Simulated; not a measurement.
# SnO2: 6 runs along one coordinate

System: SnO2 (P4₂/mnm, 6 atoms in the cell).
Method: DFT, LDA, all-electron LAPW, scalar-relativistic, no spin polarisation.

The 6 runs differ only in the geometry, by a strain of the cell at fixed fractional positions. Against run 4, the strain is εzz = η. The structure derives from an entry of the Crystallography Open Database.

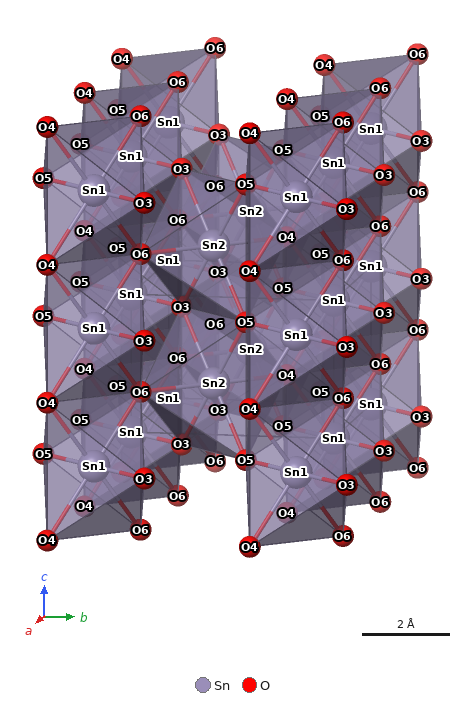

Figure 1. The structure of run 4 (polyhedral view of the cell of the calculation, repeated 2 × 1 × 2, seen slightly off an axis; polyhedra are completed across the faces of the cell; atoms are numbered from 1 in the order of the input).

**Input of run 4**
```yaml
crystal:
  lattice:
    - [4.73735, 0.0, 0.0]
    - [0.0, 4.73735, 0.0]
    - [0.0, 0.0, 3.218264]
  atoms:
    - { symbol: Sn, position: [0.0, 0.0, 0.0] }
    - { symbol: Sn, position: [0.5, 0.5, 0.5] }
    - { symbol: O, position: [0.30562, 0.30562, 0.0] }
    - { symbol: O, position: [0.19438, 0.80562, 0.5] }
    - { symbol: O, position: [0.69438, 0.69438, 0.0] }
    - { symbol: O, position: [0.80562, 0.19438, 0.5] }
kpoints:
  mp_grid: { grid: [4, 4, 6] }
  band_path:
    path:
      - [0.0, 0.0, 0.0]
      - [0.0, 0.5, 0.0]
      - [0.5, 0.5, 0.0]
      - [0.0, 0.0, 0.0]
      - [0.0, 0.0, 0.5]
      - [0.0, 0.5, 0.5]
      - [0.5, 0.5, 0.5]
      - [0.0, 0.0, 0.5]
      - [0.0, 0.5, 0.0]
    npoints: 5
scf:
  occupations: { method: fermi_dirac, width: 0.03 }
hamiltonian:
  xc: lda
  pseudopotentials: { kind: all_electron, lapw: { basis_error: 0.001 } }
output:
  forces: true
  stress: true
  eigenvalues: true
```

Command:
```bash
dft run input.yaml --threads 2 --pin off --max-ram 8192MiB --backend cpu --events-out ev --progress --plain --runs-dir out
```

Run 3 differs from it as follows:
```diff
-    - [0.0, 0.0, 3.218264]
+    - [0.0, 0.0, 3.154536]
```

**Results, with one run withheld**

```tsv
run	strain parameter η (%)	free energy per atom, from the lowest run given (meV)	pressure (GPa)
1	−3.9604	12.94	7.51
2	−2.9703	4.19	4.50
3	−1.9802	?	?
4	0.0000	0.00	−3.33
5	0.9901	5.03	−5.57
6	1.9802	12.87	−7.65
```

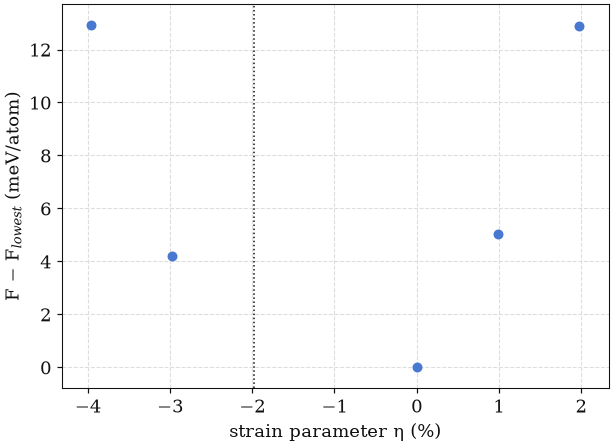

Figure 2. Free energy per atom of the runs given; the dotted line marks run 3.

Estimate the energy of run 3 from the others.

A cubic polynomial in the coordinate, fitted to the 5 runs given, misses them by at most 0.01 meV per atom. With x = η + 0.7921, it reads F = −1.8676 + 1.0585 x + 1.663 x² − 0.046089 x³ (meV per atom). At run 3 it gives −0.70 meV per atom, and the run itself gives −0.69. The fit has its minimum at η = −1.1062 %.

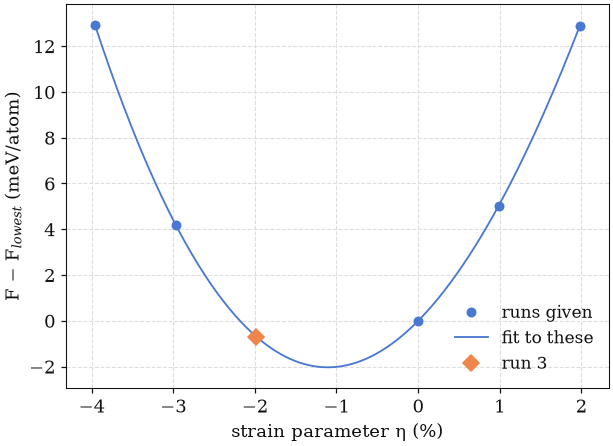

Figure 3. The fit and the withheld run.

**Output, shortened to warnings, some set-up lines, iterations and results (run 3)**
```
Basis set: ecut = 414.16498286320217 eV, 1379 PW (Γ), exchange–correlation at level 2
Symmetry: 16 space group operations
k-points: 24 of 96
Initial density: superposition of atomic densities (chi_scale 0.1, normalization cell, long waves kept (reshape's long-wave potential 0.00 eV rms))
[...]
SCF iter   1: F=—  HF=-344041.324321 eV  |F-HF|=—  |Δ(HF+E_count)|=         —  Δρ=1.24e-1  dr2=1.19e1  ethr=1.24e-2  ⟨swp⟩=2.0  Hψ=8546  notcnv=0
SCF iter   2: F=—  HF=-344035.620017 eV  |F-HF|=—  |Δ(HF+E_count)|=    5.70e0  Δρ=2.40e-2  dr2=2.94e-1  ethr=3.08e-4  ⟨swp⟩=2.5  Hψ=7146  notcnv=0
SCF iter   3: F=—  HF=-344035.269120 eV  |F-HF|=—  |Δ(HF+E_count)|=         —  Δρ=2.54e-2  dr2=5.46e-1  ethr=3.06e-4  ⟨swp⟩=3.0  Hψ=4456  notcnv=0
SCF iter   4: F=—  HF=-344035.131101 eV  |F-HF|=—  |Δ(HF+E_count)|=   1.38e-1  Δρ=3.41e-3  dr2=5.18e-3  ethr=3.06e-4  ⟨swp⟩=2.3  Hψ=4221  notcnv=0
SCF iter   5: F=—  HF=-344035.120216 eV  |F-HF|=—  |Δ(HF+E_count)|=   1.09e-2  Δρ=1.36e-3  dr2=5.95e-4  ethr=5.40e-6  ⟨swp⟩=2.0  Hψ=3984  notcnv=0
SCF iter   6: F=—  HF=-344035.119105 eV  |F-HF|=—  |Δ(HF+E_count)|=   1.11e-3  Δρ=2.33e-4  dr2=4.58e-5  ethr=6.20e-7  ⟨swp⟩=3.0  Hψ=4249  notcnv=0
SCF iter   7: F=—  HF=-344035.119099 eV  |F-HF|=—  |Δ(HF+E_count)|=   5.90e-6  Δρ=5.09e-5  dr2=1.96e-6  ethr=4.77e-8  ⟨swp⟩=2.0  Hψ=3984  notcnv=0
SCF iter   8: F=-344035.119099 eV  HF=-344035.119099 eV  |F-HF|=1.48e-8  |Δ(HF+E_count)|=   1.94e-8  Δρ=7.51e-6  dr2=5.82e-8  ethr=2.04e-9  ⟨swp⟩=2.0  Hψ=3984  notcnv=0
SCF 1 converged in 8 iterations: F = -344035.119099 eV  dr2 = 5.82e-8
NSCF: frozen V_eff on 41 k-points
SCF converged after 8 iterations
Free energy (F): -344035.119099 eV
Harris-Foulkes:  -344035.119099 eV  (|F-HF|=1.48e-8)
Internal energy: -344035.119099 eV  (E = F + TS)
E sigma→0 (E₀):  -344035.119099 eV
Fermi energy:    12.271269 eV
--- Per-component energies (eV) ---
  E_band       = -14337.802681
  E_kinetic    = 361283.902396
  E_xc         = -9590.276588
  E_electrostatic = -695728.744907  (all electrons and nuclei)
  E_smearing   = -0.000000  (= −TS)
  E_closure    = 0.000000  (closes the sum)
  E_atoms      = -343992.751054  (free atoms, spherical and without spin; not in F)
  Σ components = -344035.119099   (vs F -344035.119099, Δ=0.00e0)
  Basis errors (estimates in eV, not in F): energy 4.3e-4 per atom: plane waves 4.0e-4 (2.4e-4 summed), levels above the bands 3.2e-174, relativity 1.0e-8, radial functions 3.2e-5, core shells 3.5e-7; eigenvalues (radial functions only) 2.1e-5; not estimated: angular momenta, meshes, grids; target …
--- Forces (eV/Å), atoms counted from 1 ---
  atom   1  Sn     0.00000000    -0.00000000     0.00000000
  atom   2  Sn     0.00000000     0.00000000     0.00000000
  atom   3  O     -0.00288408    -0.00288408     0.00000000
  atom   4  O      0.00288408    -0.00288408     0.00000000
  atom   5  O      0.00288408     0.00288408     0.00000000
  atom   6  O     -0.00288408     0.00288408     0.00000000
  max |Σ_I F_I| component: 0.00e0 eV/Å
--- Stress (GPa, compression-positive) ---
        0.491547       0.000000       0.000000
        0.000000       0.491547       0.000000
        0.000000       0.000000       4.103468
  P = ⅓ Tr σ = 1.6955 GPa (16.955 kbar)
```

Cost: 6 timed runs behind this (inputs of 6 atoms) needed 16 to 23 s of wall time each (median 18 s), on 2 threads of Intel Xeon 6975P-C (Granite Rapids). The hosts were shared with other jobs. The program was a development build.
